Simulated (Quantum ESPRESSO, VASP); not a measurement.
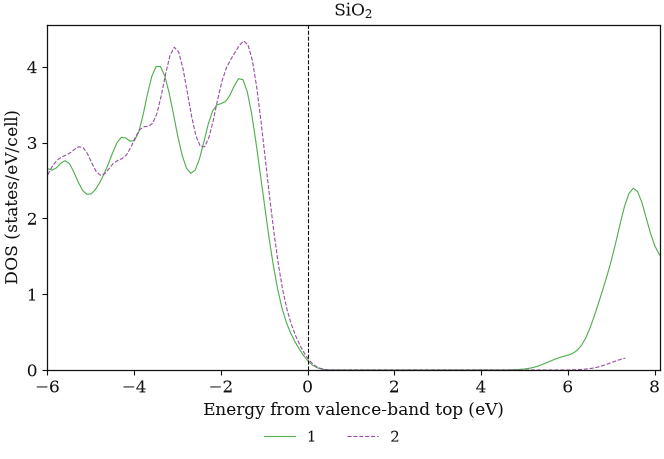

Total densities of states of rutile-type SiO2, space group P4_2/mnm, 6 atoms in the cell (a = 4.233 Å, c = 2.693 Å (tetragonal axes)), by two methods on the same cell. The DOS curves are built from the levels of the k mesh with Gaussians 0.55 eV wide, which also blur the band edges; ripples of that width can come from the mesh. Each is counted from its own valence-band top.

**Which curve is which? The methods: LDA (Quantum ESPRESSO), TB-mBJ (VASP).**

1 is LDA (Quantum ESPRESSO); 2 is TB-mBJ (VASP). LDA (Quantum ESPRESSO) gives a gap of 5.05 eV and TB-mBJ (VASP) gives a gap of 6.49 eV.

Settings. LDA (Quantum ESPRESSO): GBRV 1.5 LDA, no spin polarisation, no spin-orbit coupling, 6×6×10 k mesh, 612 eV cutoff, Fermi-Dirac smearing of 0.05 eV (Quantum ESPRESSO 7.5). TB-mBJ (VASP): VASP PAW PBE potentials, release 64 (Si, O), no spin polarisation, no spin-orbit coupling, 6×6×10 k mesh, 520 eV cutoff, Gaussian smearing of 0.02 eV (VASP).

Gaps are the smallest over all k points computed. The two runs differ in program as well. The usual form of SiO2 is α-quartz. LDA, GGA and most meta-GGA functionals understate gaps. TB-mBJ (VASP): the PAW data sets were made with another functional. TB-mBJ (VASP): this is a model potential built to give gaps, with no total energy. The cell is at −14 GPa in LDA.

Wall times: LDA band structure in Quantum ESPRESSO, 48 s on 2 MPI ranks of Arm Neoverse V2. Each time covers all that its run computed. The hosts were shared, so the times are rough.
